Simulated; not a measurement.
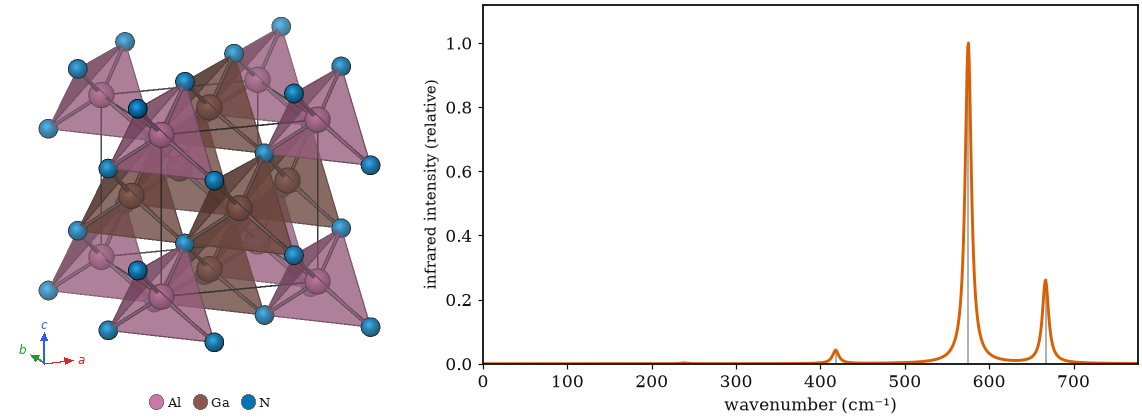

The figure shows the infrared spectrum of the zone-centre phonons for AlGa₃N₄, space group P-43m (No. 215). Lines are broadened by Lorentzians of 8.9 cm⁻¹ full width; the spectrum is scaled to its strongest line. These are zero-field (TO) frequencies; inactive modes don't show. The conventional cell is drawn beside the plot.

Cell as given: a = 4.427 Å, b = 4.427 Å, c = 4.427 Å, α = 90.00°, β = 90.00°, γ = 90.00°; 8 atoms.

How it was computed, with an electronic-structure code: infrared-active and silent optical phonons at the zone centre of an insulator with atoms at rest in the given cell, intensity summed over the level, zero macroscopic field, imaginary frequencies are negative; PAW. Level: LDA, no spin polarisation.

- wave cutoff: 420 eV
- k mesh: 6×6×6
- occupations: fixed
- pressure: 0 GPa

This calculation gives: strongest infrared line 575.2 cm⁻¹ and highest clear line 666.8 cm⁻¹.

Now the cell is compressed by 2.0 % in volume, to 10.63 Å³/atom. Predict the effect.

The strongest infrared line rises from 575.2 to 591.8 cm⁻¹ (+2.9 %) and the highest clear line rises from 666.8 to 688.5 cm⁻¹ (+3.3 %). The shift of the strongest infrared line amounts to a Grüneisen parameter of 1.41.

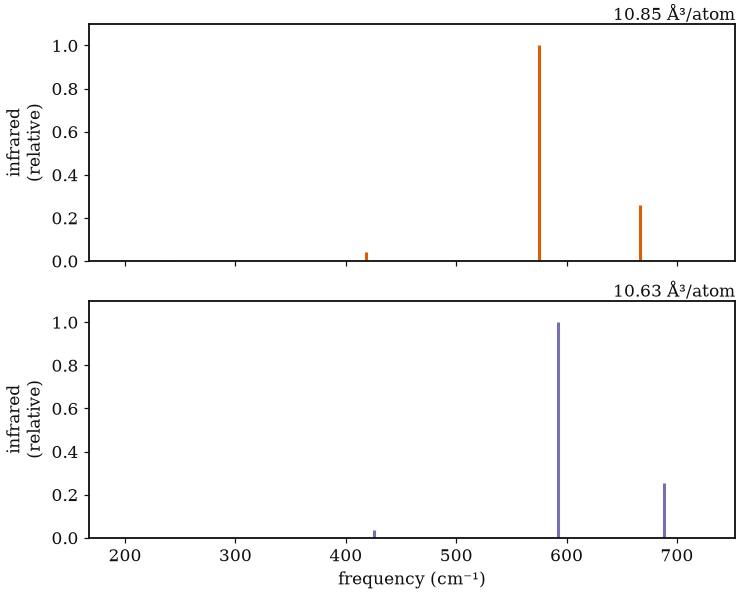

The two results together.

For both, limits of the calculation: response not fully shown to be converged on the k mesh.

Of two timed runs behind this (LDA phonon), the shorter needed 2.7 min of wall time and the longer 4.8 min, on 2 threads of Arm Neoverse V2 or Intel Xeon at 2.5 GHz (Skylake/Cascade Lake). Launch command of the longer: `dft run input.yaml --threads 2 --pin off --max-ram 7168MiB --backend cpu --events-out ev --progress --plain --runs-dir out`. The hosts were shared, and the program was a development build.
